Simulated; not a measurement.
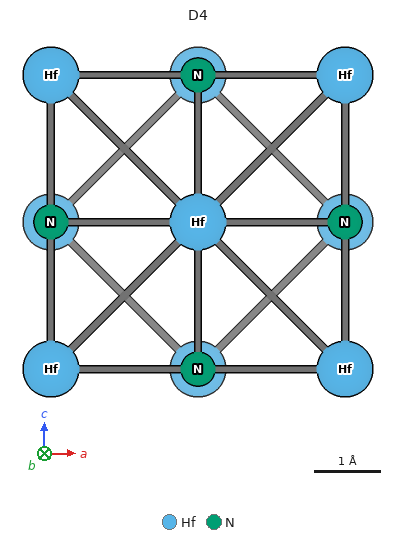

Crystalline HfN (set up in Fm-3m), relaxed (cell and atoms) with several dispersion corrections. The picture shows the result with D4. A ball-and-stick model of the conventional cell (4 times the calculation's cell), seen along the b axis. Lengths and directions refer to the drawn axes.

Computed with an electronic-structure code: r2SCAN, built-in PAW. (plane-wave cutoff 500 eV; k-point mesh 10 × 10 × 10; occupations fermi-dirac; smearing width 0.05 eV; no spin polarisation; cell and atoms relaxed; force threshold 0.01 eV/Å)

| dispersion correction | volume (Å³/atom) | a (Å) |
| --- | --- | --- |
| none | ? | ? |
| D4 | 11.517 | 4.517 |
| D3(BJ)-ATM | 11.524 | 4.517 |
| D3(BJ) | 11.482 | 4.512 |
| rVV10 | 11.506 | 4.515 |

Fill in the missing row.

With none the volume is the largest of the series, above D3(BJ)-ATM (11.524). The calculation gives 11.587 Å³/atom (a = 4.526 Å). In order of volume: D3(BJ) < rVV10 < D4 < D3(BJ)-ATM < none; the spread is 0.9 %.

Each member starts from this one structure; whether another phase lies lower wasn't checked.

Time and hardware: 5 timed runs behind this (inputs of 2 atoms) took 3.8 to 9.4 s of wall time each (median 7.7 s), on 2 threads of Arm Neoverse V1. Of these: r2SCAN+D3(BJ) cell relaxation, 3.8 s; r2SCAN+D4 cell relaxation, 7.8 s. Each time covers all that its run computed. The hosts were shared with other jobs. The program was a development build.
